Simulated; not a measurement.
**K2S3: one candidate structure**

Where does K2S3 go from the start given, structure reported for this formula (Cmc2_1, No. 36)?

Method: DFT PBE, scalar-relativistic, plane waves, PAW.

**1. The system as given**

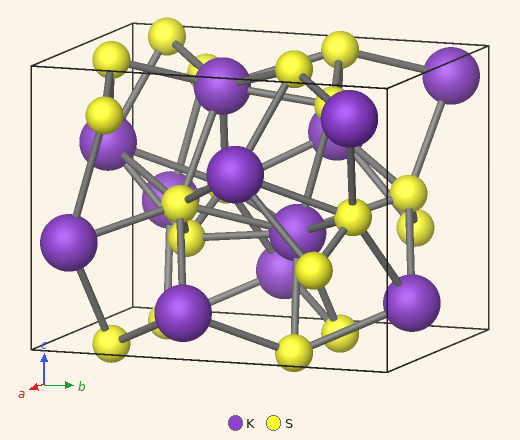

Start, viewed slightly off an axis; potassium purple, sulfur yellow. Atoms on the faces are drawn again on the opposite ones. The cell drawn here is the conventional one.

Structure file:

```
K S
1.0
     3.65450   -4.95700    0.00000
     3.65450    4.95700    0.00000
     0.00000    0.00000    7.47300
K S
4 6
Direct
  0.42680 0.57320 0.83710
  0.57320 0.42680 0.33710
  0.89430 0.10570 0.11450
  0.10570 0.89430 0.61450
  0.38730 0.06630 0.00000
  0.61270 0.93370 0.50000
  0.93370 0.61270 0.00000
  0.06630 0.38730 0.50000
  0.20590 0.79410 0.15770
  0.79410 0.20590 0.65770
```

**2. A first look at the start**

File input.yaml:

```yaml
crystal:
  lattice:
    - [3.6545, -4.957, 0.0]
    - [3.6545, 4.957, 0.0]
    - [0.0, 0.0, 7.473]
  atoms:
    - { symbol: K, position: [0.4268, 0.5732, 0.8371] }
    - { symbol: K, position: [0.5732, 0.4268, 0.3371] }
    - { symbol: K, position: [0.8943, 0.1057, 0.1145] }
    - { symbol: K, position: [0.1057, 0.8943, 0.6145] }
    - { symbol: S, position: [0.3873, 0.0663, 0.0] }
    - { symbol: S, position: [0.6127, 0.9337, 0.5] }
    - { symbol: S, position: [0.9337, 0.6127, 0.0] }
    - { symbol: S, position: [0.0663, 0.3873, 0.5] }
    - { symbol: S, position: [0.2059, 0.7941, 0.1577] }
    - { symbol: S, position: [0.7941, 0.2059, 0.6577] }
basis:
  ecutwfc: 420
kpoints:
  mp_grid: { grid: [4, 4, 4] }
hamiltonian:
  xc: pbe
scf:
  occupations: { method: gaussian, width: 0.1 }
  lower_state_search: "off"
output:
  forces: true
  stress: true
  eigenvalues: true
```

Launch:

```
$ dft run input.yaml --threads 1 --pin off --max-ram 2560MiB --backend cpu --events-out ev --progress --plain --runs-dir out
```

The log of the run (excerpt; [...] marks lines left out):

```text
[...]
SCF converged after 7 iterations
Free energy (F): -11571.484199 eV
[...]
E sigma→0 (E₀):  -11571.484199 eV
Fermi energy:    5.068859 eV
[...]
--- Forces (eV/Å), atoms counted from 1 ---
  atom   1  K      0.00000000     0.02057300     0.01307643
  atom   2  K      0.00000000    -0.02057300     0.01307643
  atom   3  K     -0.00000000    -0.02301870     0.00491569
  atom   4  K      0.00000000     0.02301870     0.00491569
  atom   5  S      0.29314162     0.05088891    -0.15397368
  atom   6  S     -0.29314162    -0.05088891    -0.15397368
  atom   7  S     -0.29314162     0.05088891    -0.15397368
  atom   8  S      0.29314162    -0.05088891    -0.15397368
[...]
--- Stress (GPa, compression-positive) ---
        1.842675       0.000000       0.000000
        0.000000       1.001218       0.000000
        0.000000       0.000000       1.143858
  P = ⅓ Tr σ = 1.3293 GPa (13.293 kbar)
--- Band table (eV; the first three rows and the last of 21) ---
[...]
```

Wall time 15 s (1 thread of Arm Neoverse V2, shared host); peak memory 0.48 GiB.

Read-out: pressure 1.3 GPa, largest force 0.34 eV/Å, gap on this mesh 1.34 eV. By this gap the next run takes a mesh of 6×6×4 and a smearing of 0.02 eV.

**3. The relaxation**

Changes to input.yaml since step 2:

```diff
@@ -19,3 +19,3 @@
 kpoints:
-  mp_grid: { grid: [4, 4, 4] }
+  mp_grid: { grid: [6, 6, 4] }
 hamiltonian:
@@ -23,4 +23,3 @@
 scf:
-  occupations: { method: gaussian, width: 0.1 }
-  lower_state_search: "off"
+  occupations: { method: gaussian, width: 0.02 }
 output:
@@ -29 +28,6 @@
   eigenvalues: true
+relax:
+  adjacent_minimum: "off"
+  f_tol: 0.01
+  max_steps: 80
+  cell: { stress_tol: 0.05 }
```

Launch:

```
$ dft run input.yaml --threads 1 --pin off --max-ram 2560MiB --backend cpu --events-out ev --progress --plain --runs-dir out
```

The log of the run:

```text
Warning: RAYON_NUM_THREADS=1 ignored (pool sized by the plan → 1); use --threads N
Engine: dft, aarch64-unknown-linux-gnu
Pseudopotentials: kind: paw
Pseudopotential: K, paw, valence charge 9, recommended cutoff 420 eV (normal), K.paw
Pseudopotential: S, paw, valence charge 6, recommended cutoff 420 eV (normal), S.paw
Functional definition: PBE
  parameter kappa = 0.804
  parameter beta = 0.06672455060314922
  exchange = pbe_x(kappa = kappa, mu = beta*pi^2/3)
  correlation = pbe_c(beta = beta)
Crystal: 10 atoms, lattice volume = 270.752 Å³
Basis set: ecut = 420 eV, 5301 PW (Γ), exchange–correlation on 90×90×100 points (8 copies of the dense FFT grid, shifted against one another)
Bands: 46, of which v1, the nominal top of the filled ones, is band 36 counted from 1 (35 counted from 0)
Symmetry: 4 space group operations
Space group: Cmc21 (ITA 36), of the structure as read, at distance tolerance 6.5e-5 Å
k-points: 39 of 144 (time reversal used)
Non-local potential: K, projectors of the file, l = 0: 3, l = 1: 2, l = 2: 2
Non-local potential: S, projectors of the file, l = 0: 2, l = 1: 2, l = 2: 2
PAW form: soft (Blöchl's): semilocal exchange-correlation on the pseudo side does not see the compensation charge
PAW one-centre angular grid: K, 110 points (default); XC on 64 Gauss nodes
PAW one-centre angular grid: S, 110 points (default); XC on 64 Gauss nodes
Initial density: superposition of atomic densities (neutral atoms: chi_scale 0, normalization atom), corrected by the library's trained network
Initial wavefunctions: pseudopotential atomic-orbital guess
Functional: x = pbe(κ = 0.804, μ = 0.2195149727645171), c = pbe(β = 0.06672455060314922)
SCF iter   1: F=—  HF=-11571.485064 eV  |F-HF|=—  |Δ(HF+E_count)|=         —  Δρ=1.38e-3  dr2=4.42e-3  ethr=1.77e-3  ⟨swp⟩=7.9  Hψ=8696  notcnv=0  defer=8
preconditioner: auto → Resta (q_TF=auto, 2.188 Å⁻¹)  ε∞=3.1  [insulator: Δε(μ)=1.297 eV  Ē_g=12.516 eV  σ=0.020 eV  W_gap=1.00  n_scr=48 (ndim 8)  ℏωp=18.1 eV  f_vac=0.023  D(μ)=0.00/eV (n_scr^D=0)  ε∞_Penn≈3.1]
SCF iter   2: F=—  HF=-11571.483626 eV  |F-HF|=—  |Δ(HF+E_count)|=   1.44e-3  Δρ=6.96e-4  dr2=8.70e-4  ethr=6.14e-6  ⟨swp⟩=2.2  Hψ=3622  notcnv=0  defer=196
SCF iter   3: F=—  HF=-11571.484434 eV  |F-HF|=—  |Δ(HF+E_count)|=   8.08e-4  Δρ=1.49e-4  dr2=6.33e-5  ethr=1.21e-6  ⟨swp⟩=2.1  Hψ=2588  notcnv=0  defer=196
SCF iter   4: F=—  HF=-11571.484344 eV  |F-HF|=—  |Δ(HF+E_count)|=   9.02e-5  Δρ=4.10e-5  dr2=5.21e-6  ethr=8.79e-8  ⟨swp⟩=2.8  Hψ=2688  notcnv=0  defer=196
SCF iter   5: F=—  HF=-11571.484353 eV  |F-HF|=—  |Δ(HF+E_count)|=   8.50e-6  Δρ=1.40e-5  dr2=7.99e-7  ethr=7.23e-9  ⟨swp⟩=2.0  Hψ=2765  notcnv=0  defer=196
SCF iter   6: F=-11571.484353 eV  HF=-11571.484353 eV  |F-HF|=6.50e-9  |Δ(HF+E_count)|=   7.98e-7  Δρ=4.45e-6  dr2=9.98e-8  ethr=1.39e-10  ⟨swp⟩=9.9  Hψ=9398  notcnv=0
SCF 1 converged in 6 iterations: F = -11571.484353 eV  dr2 = 9.98e-8
relax step   1: F+E_penalty+E_count = -11571.48435342 eV  Δ(F+E_penalty+E_count) = +0.000e0 eV  max|allowed force component| = 2.934e-1 eV/Å  Δτ_max = 0.0000 Å  P = +1.329 GPa  Ω = 270.752 Å³  (6 SCF iters, dr2 threshold 1.00e-7 eV, accepted)
Crystal: 10 atoms, lattice volume = 278.660 Å³
Basis set: ecut = 420 eV, 5481 PW (Γ), exchange–correlation on 90×90×100 points (8 copies of the dense FFT grid, shifted against one another)
Initial density: handed on by an earlier stage of this run
Initial wavefunctions: those handed on with the density
iter 1 solved again at ethr=2.38e-5 eV; its pass at ethr=3.10e-3 eV (dr2=1.71e-2 eV) is discarded
SCF iter   1: F=—  HF=-11571.533322 eV  |F-HF|=—  |Δ(HF+E_count)|=         —  Δρ=2.13e-3  dr2=1.74e-2  ethr=2.38e-5  ⟨swp⟩=3.1  Hψ=8442  notcnv=0
preconditioner: auto → Resta (q_TF=auto, 2.177 Å⁻¹)  ε∞=3.0  [insulator: Δε(μ)=1.236 eV  Ē_g=12.436 eV  σ=0.020 eV  W_gap=1.00  n_scr=48 (ndim 8)  ℏωp=17.8 eV  f_vac=0.031  D(μ)=0.00/eV (n_scr^D=0)  ε∞_Penn≈3.0]
SCF iter   2: F=—  HF=-11571.528929 eV  |F-HF|=—  |Δ(HF+E_count)|=   4.39e-3  Δρ=1.07e-3  dr2=2.90e-3  ethr=2.38e-5  ⟨swp⟩=2.0  Hψ=2690  notcnv=0
SCF iter   3: F=—  HF=-11571.528325 eV  |F-HF|=—  |Δ(HF+E_count)|=   6.05e-4  Δρ=3.23e-4  dr2=3.69e-4  ethr=4.02e-6  ⟨swp⟩=2.7  Hψ=2925  notcnv=0
SCF iter   4: F=—  HF=-11571.528086 eV  |F-HF|=—  |Δ(HF+E_count)|=   2.39e-4  Δρ=7.86e-5  dr2=2.27e-5  ethr=5.12e-7  ⟨swp⟩=2.0  Hψ=2306  notcnv=0
SCF iter   5: F=—  HF=-11571.528097 eV  |F-HF|=—  |Δ(HF+E_count)|=   1.05e-5  Δρ=2.37e-5  dr2=1.71e-6  ethr=3.16e-8  ⟨swp⟩=2.1  Hψ=2412  notcnv=0
SCF iter   6: F=-11571.528099 eV  HF=-11571.528099 eV  |F-HF|=8.53e-8  |Δ(HF+E_count)|=   2.02e-6  Δρ=4.32e-6  dr2=6.71e-8  ethr=1.39e-9  ⟨swp⟩=7.7  Hψ=8544  notcnv=0
SCF 2 converged in 6 iterations: F = -11571.528099 eV  dr2 = 6.71e-8
relax step   2: F+E_penalty+E_count = -11571.52809876 eV  Δ(F+E_penalty+E_count) = -4.375e-2 eV  max|allowed force component| = 1.202e-1 eV/Å  Δτ_max = 0.0245 Å  P = +0.445 GPa  Ω = 278.660 Å³  energy of the carried Pulay correction = -1.378e-4 eV  (6 SCF iters, dr2 threshold 1.00e-6 eV, accepted)
Crystal: 10 atoms, lattice volume = 284.175 Å³
Basis set: ecut = 420 eV, 5561 PW (Γ), exchange–correlation on 90×90×100 points (8 copies of the dense FFT grid, shifted against one another)
iter 1 solved again at ethr=1.48e-5 eV; its pass at ethr=3.10e-3 eV (dr2=1.06e-2 eV) is discarded
SCF iter   1: F=—  HF=-11571.542516 eV  |F-HF|=—  |Δ(HF+E_count)|=         —  Δρ=1.50e-3  dr2=1.07e-2  ethr=1.48e-5  ⟨swp⟩=3.0  Hψ=8345  notcnv=0
preconditioner: auto → Resta (q_TF=auto, 2.170 Å⁻¹)  ε∞=3.0  [insulator: Δε(μ)=1.242 eV  Ē_g=12.401 eV  σ=0.020 eV  W_gap=1.00  n_scr=48 (ndim 8)  ℏωp=17.6 eV  f_vac=0.034  D(μ)=0.00/eV (n_scr^D=0)  ε∞_Penn≈3.0]
SCF iter   2: F=—  HF=-11571.539541 eV  |F-HF|=—  |Δ(HF+E_count)|=   2.97e-3  Δρ=6.29e-4  dr2=1.35e-3  ethr=1.48e-5  ⟨swp⟩=2.0  Hψ=3297  notcnv=0
SCF iter   3: F=—  HF=-11571.539228 eV  |F-HF|=—  |Δ(HF+E_count)|=   3.13e-4  Δρ=2.20e-4  dr2=1.49e-4  ethr=1.88e-6  ⟨swp⟩=2.1  Hψ=2946  notcnv=0
SCF iter   4: F=—  HF=-11571.538978 eV  |F-HF|=—  |Δ(HF+E_count)|=   2.50e-4  Δρ=5.80e-5  dr2=1.46e-5  ethr=2.08e-7  ⟨swp⟩=2.1  Hψ=2244  notcnv=0
SCF iter   5: F=-11571.538981 eV  HF=-11571.538980 eV  |F-HF|=7.87e-7  |Δ(HF+E_count)|=   2.62e-6  Δρ=1.85e-5  dr2=8.44e-7  ethr=1.25e-9  ⟨swp⟩=6.4  Hψ=9372  notcnv=0
SCF 3 converged in 5 iterations: F = -11571.538981 eV  dr2 = 8.44e-7
relax step   3: F+E_penalty+E_count = -11571.53898123 eV  Δ(F+E_penalty+E_count) = -1.088e-2 eV  max|allowed force component| = 3.231e-2 eV/Å  Δτ_max = 0.0321 Å  P = -0.017 GPa  Ω = 284.175 Å³  energy of the carried Pulay correction = -2.315e-4 eV  (5 SCF iters, dr2 threshold 9.03e-7 eV, accepted)
[... 11 lines left out ...]
relax step   4: F+E_penalty+E_count = -11571.54084191 eV  Δ(F+E_penalty+E_count) = -1.861e-3 eV  max|allowed force component| = 2.060e-2 eV/Å  Δτ_max = 0.0271 Å  P = -0.048 GPa  Ω = 285.040 Å³  energy of the carried Pulay correction = -2.461e-4 eV  (6 SCF iters, dr2 threshold 6.53e-8 eV, accepted)
[... 12 lines left out ...]
relax step   5: F+E_penalty+E_count = -11571.54142105 eV  Δ(F+E_penalty+E_count) = -5.791e-4 eV  max|allowed force component| = 1.926e-2 eV/Å  Δτ_max = 0.0163 Å  P = -0.031 GPa  Ω = 284.751 Å³  energy of the carried Pulay correction = -2.412e-4 eV  (7 SCF iters, dr2 threshold 2.68e-8 eV, accepted)
[... 11 lines left out ...]
relax step   6: F+E_penalty+E_count = -11571.54174211 eV  Δ(F+E_penalty+E_count) = -3.211e-4 eV  max|allowed force component| = 8.925e-3 eV/Å  Δτ_max = 0.0202 Å  P = +0.000 GPa  Ω = 284.867 Å³  energy of the carried Pulay correction = -2.432e-4 eV  (6 SCF iters, dr2 threshold 2.32e-8 eV, accepted)
Basis set: ecut = 420 eV, 5597 PW (Γ), exchange–correlation on 90×90×108 points (8 copies of the dense FFT grid, shifted against one another)
Initial wavefunctions: pseudopotential atomic-orbital guess (no wavefunctions were taken with the density)
iter 1 solved again at ethr=5.25e-8 eV; its pass at ethr=3.10e-3 eV (dr2=3.78e-5 eV) is discarded
SCF iter   1: F=—  HF=-11571.541945 eV  |F-HF|=—  |Δ(HF+E_count)|=         —  Δρ=1.77e-5  dr2=1.02e-7  ethr=5.25e-8  ⟨swp⟩=3.5  Hψ=14196  notcnv=0
preconditioner: auto → Resta (q_TF=auto, 2.169 Å⁻¹)  ε∞=3.0  [insulator: Δε(μ)=1.263 eV  Ē_g=12.405 eV  σ=0.020 eV  W_gap=1.00  n_scr=48 (ndim 8)  ℏωp=17.6 eV  f_vac=0.036  D(μ)=0.00/eV (n_scr^D=0)  ε∞_Penn≈3.0]
SCF iter   2: F=—  HF=-11571.542029 eV  |F-HF|=—  |Δ(HF+E_count)|=   8.38e-5  Δρ=9.26e-6  dr2=2.76e-8  ethr=1.42e-10  ⟨swp⟩=2.0  Hψ=3158  notcnv=0
SCF iter   3: F=—  HF=-11571.542031 eV  |F-HF|=—  |Δ(HF+E_count)|=   1.87e-6  Δρ=9.38e-7  dr2=1.49e-9  ethr=3.84e-11  ⟨swp⟩=2.0  Hψ=3120  notcnv=0
SCF iter   4: F=—  HF=-11571.542031 eV  |F-HF|=—  |Δ(HF+E_count)|=   8.74e-9  Δρ=2.67e-7  dr2=2.18e-10  ethr=2.08e-12  ⟨swp⟩=3.0  Hψ=3042  notcnv=0
SCF iter   5: F=-11571.542031 eV  HF=-11571.542031 eV  |F-HF|=1.46e-11  |Δ(HF+E_count)|=  5.13e-10  Δρ=9.51e-8  dr2=5.22e-11  ethr=1.00e-12  ⟨swp⟩=5.1  Hψ=6191  notcnv=0
SCF 7 converged in 5 iterations: F = -11571.542031 eV  dr2 = 5.22e-11
relax step   7: F+E_penalty+E_count = -11571.54203076 eV  Δ(F+E_penalty+E_count) = -2.886e-4 eV  max|allowed force component| = 8.904e-3 eV/Å  Δτ_max = 0.0000 Å  P = +0.001 GPa  Ω = 284.867 Å³  stress off target by 1.40e-2 GPa  SCF on the basis re-selected at this cell (its energy is not comparable with the rows above)  (5 SCF iters)
basis re-selected at this cell: Δ(F+E_penalty+E_count) = -2.886e-4 eV, ΔP = +0.001 GPa vs the last step (what re-selecting the basis moved, of the pressure what is left beyond the Pulay correction that the steps carried, after the strain that the cell walked since its last selection, with what the two solves' SCF thresholds leave and, on support functions, any second-order correction that the steps lacked; it is no measure of the basis error at this ecutwfc). The dense FFT grid was sized anew with the basis: this SCF ran on 45×45×54 points, the steps before it on 45×45×50, so part of this shift can come from that change (see relax.cell in the input reference). This SCF's stress stands 1.40e-2 GPa from its target on what of the cell is left free (relax.cell.stress_tol is 5.00e-2 GPa) and its largest allowed force component is 8.90e-3 eV/Å (relax.f_tol is 1.00e-2 eV/Å): within both
SCF converged after 5 iterations
Free energy (F): -11571.542031 eV
Harris-Foulkes:  -11571.542031 eV  (|F-HF|=1.46e-11)
Internal energy: -11571.542031 eV  (E = F + TS)
E sigma→0 (E₀):  -11571.542031 eV
Fermi energy:    4.620234 eV
--- Per-component energies (eV) ---
  E_band       = -492.674310
  E_kinetic    = 1657.232366
  E_local      = -3216.151498  (includes V_loc(G=0)·N_el)
  E_nonlocal   = 221.924167
  E_hartree    = 1087.060425
  E_xc         = -1124.030836
  E_vxc        = -1184.821208  (∫ρ·V_xc dr)
  E_paw        = -6728.767934  (= ΣΔE_a)
  E_vpaw       = -144.978980  (= ΣTr[D̂ρ^β])
  E_aug_tail   = -0.000005  (compensation charges beyond the density's cutoff)
  E_ewald      = -3468.808717
  E_smearing   = -0.000000  (= −TS)
  E_closure    = 0.000000  (closes the sum)
  Σ components = -11571.542031   (vs F -11571.542031, Δ=0.00e0)
--- Forces (eV/Å), atoms counted from 1 ---
  atom   1  K      0.00000000    -0.00157814    -0.00056025
  atom   2  K      0.00000000     0.00157814    -0.00056025
  atom   3  K     -0.00000000     0.00890380    -0.00074024
  atom   4  K      0.00000000    -0.00890380    -0.00074024
  atom   5  S      0.00233442    -0.00052081     0.00191224
  atom   6  S     -0.00233442     0.00052081     0.00191224
  atom   7  S     -0.00233442    -0.00052081     0.00191224
  atom   8  S      0.00233442     0.00052081     0.00191224
  atom   9  S      0.00000000    -0.00618616    -0.00252435
  atom  10  S      0.00000000     0.00618616    -0.00252435
  max |Σ_I F_I| component: 7.07e-7 eV/Å
--- Stress (GPa, compression-positive) ---
       -0.006335       0.000000       0.000000
        0.000000       0.014011       0.000000
        0.000000       0.000000      -0.003485
  P = ⅓ Tr σ = 0.0014 GPa (0.014 kbar)
--- Band table (eV; the first three rows and the last of 39) ---
  k-point 0: bands = ["-26.1064", "-26.0992", "-25.6714", "-25.6675", "-11.2355", "-11.1700", "-9.6739", "-9.6502", "-9.6143", "-9.5981", "-9.5976", "-9.5665", "-9.2408", "-9.1979", "-9.1974", "-9.1930", "-9.1593", "-9.1529", "-8.2300", "-8.1291", "-5.9037", "-5.5775", "-1.0484", "-0.7623", "-0.5685", "-0.1662", "0.3404", "0.4652", "2.2389", "2.2622", "2.3218", "2.3369", "2.8900", "3.0239", "3.6703", "3.7000", "5.4452", "6.3966", "6.7069", "6.9259", "7.7650", "8.1849", "8.6485", "9.1967", "9.6742", "9.6749"]
  k-point 1: bands = ["-26.1054", "-26.1002", "-25.6708", "-25.6681", "-11.2291", "-11.1830", "-9.6735", "-9.6561", "-9.6107", "-9.5991", "-9.5913", "-9.5698", "-9.2184", "-9.1989", "-9.1986", "-9.1880", "-9.1639", "-9.1565", "-8.2163", "-8.1450", "-5.8669", "-5.6367", "-0.9806", "-0.6661", "-0.6421", "-0.2385", "0.3362", "0.4206", "2.2191", "2.2689", "2.3063", "2.3105", "2.9300", "3.0325", "3.7144", "3.7628", "5.5821", "6.2959", "6.7578", "7.1258", "7.4967", "7.9920", "8.7947", "8.9960", "9.5788", "9.6439"]
  k-point 2: bands = ["-26.1028", "-26.1028", "-25.6694", "-25.6694", "-11.2093", "-11.2093", "-9.6673", "-9.6673", "-9.6036", "-9.6036", "-9.5792", "-9.5792", "-9.1999", "-9.1999", "-9.1801", "-9.1801", "-9.1738", "-9.1738", "-8.1818", "-8.1818", "-5.7629", "-5.7629", "-0.8141", "-0.8141", "-0.4404", "-0.4404", "0.3528", "0.3528", "2.2429", "2.2429", "2.2875", "2.2875", "3.0051", "3.0051", "3.7855", "3.7855", "5.9475", "5.9475", "7.0232", "7.0232", "7.6166", "7.6166", "8.8034", "8.8034", "9.7099", "9.7099"]
  k-point 38: bands = ["-26.1026", "-26.1026", "-25.6694", "-25.6694", "-11.2631", "-11.2631", "-9.6478", "-9.6478", "-9.6338", "-9.6338", "-9.5942", "-9.5942", "-9.2384", "-9.2384", "-9.1776", "-9.1776", "-9.1024", "-9.1024", "-8.0698", "-8.0698", "-5.7521", "-5.7521", "-0.8026", "-0.8026", "-0.5003", "-0.5003", "0.1473", "0.1473", "2.2652", "2.2652", "2.3382", "2.3382", "2.9516", "2.9516", "3.7644", "3.7644", "5.9515", "5.9515", "7.1281", "7.1281", "8.0482", "8.0482", "9.1473", "9.1473", "9.1863", "9.1863"]
--- Relaxed structure (6 steps of the walk, 6 accepted, 1 SCFs on fresh bases) ---
  F+E_penalty+E_count = -11571.54203076 eV   max|allowed force component| = 8.904e-3 eV/Å   (the final SCF, on the basis selected at the relaxed cell)
  cell:  # Å, volume = 284.8665 Å³
    - [3.672322043004019, -5.11770624254802, 0.0]
    - [3.672322043004019, 5.11770624254802, 0.0]
    - [0.0, 0.0, 7.578710070658343]
  atoms:
    - { symbol: K, position: [0.4163580857607304, 0.5836419142392696, 0.8440977006299832] }
    - { symbol: K, position: [0.5836419142392696, 0.4163580857607304, 0.34409770062998335] }
    - { symbol: K, position: [0.8943887777043178, 0.10561122229568204, 0.11211917730521907] }
    - { symbol: K, position: [0.10561122229568204, 0.8943887777043178, 0.612119177305219] }
    - { symbol: S, position: [0.38701768238506346, 0.07421498248102781, -0.0007163300137739757] }
    - { symbol: S, position: [0.6129823176149364, 0.925785017518972, 0.499283669986226] }
    - { symbol: S, position: [0.925785017518972, 0.6129823176149364, -0.0007163300137739757] }
    - { symbol: S, position: [0.07421498248102781, 0.38701768238506346, 0.499283669986226] }
    - { symbol: S, position: [0.198979003678039, 0.801020996321961, 0.15451578209234546] }
    - { symbol: S, position: [0.801020996321961, 0.198979003678039, 0.6545157820923452] }
```

Run time: 4.5 min. Hardware: 1 thread of Arm Neoverse V2, shared host; peak memory 0.65 GiB.

The steps of the relaxation:

```csv
step,E - E(step 1) (eV/cell),largest force component (eV/Å),pressure (GPa),volume (Å³)
1,0.0000,0.2934,1.33,270.75
2,-0.0437,0.1202,0.45,278.66
3,-0.0546,0.0323,-0.02,284.17
4,-0.0565,0.0206,-0.05,285.04
5,-0.0571,0.0193,-0.03,284.75
6,-0.0574,0.0089,0.00,284.87
7,-0.0577,0.0089,0.00,284.87
```

Step 1 is the start. Step 7 repeats the geometry before it on a plane-wave basis chosen anew for that cell, so its energy need not be comparable with the rows above.

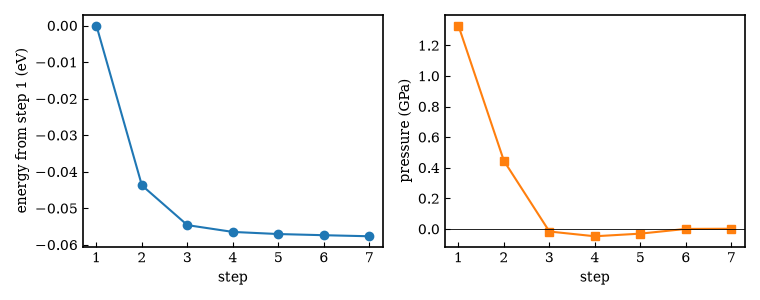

Energy and pressure along the relaxation.

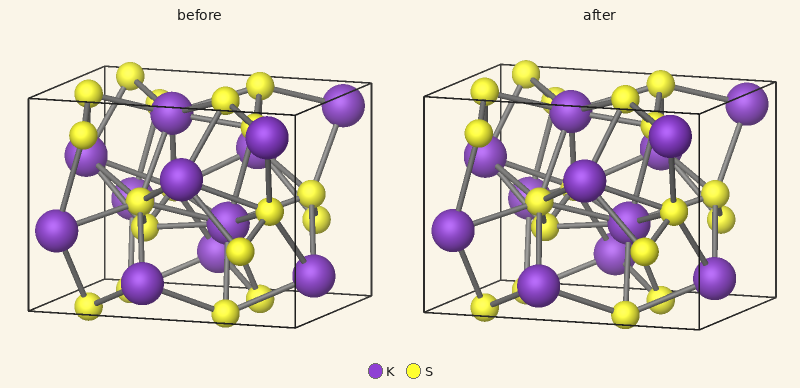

Before and after, at one scale.

Lengths and angles in the start's conventional setting:

|  | before | after | change |
| --- | --- | --- | --- |
| a (Å) | 7.309 | 7.345 | +0.5 % |
| b (Å) | 9.914 | 10.235 | +3.2 % |
| c (Å) | 7.473 | 7.579 | +1.4 % |
| volume (Å³/atom) | 27.08 | 28.49 | +5.2 % |
| shortest distance (Å) | 2.083 | 2.108 | +1.2 % |
| space group (0.01 Å) | Cmc2_1 | Cmc2_1 | same |

Forces and stress were held to the start's 4 operations: a distortion of lower symmetry was not tested.

[end of part 1 of 2]
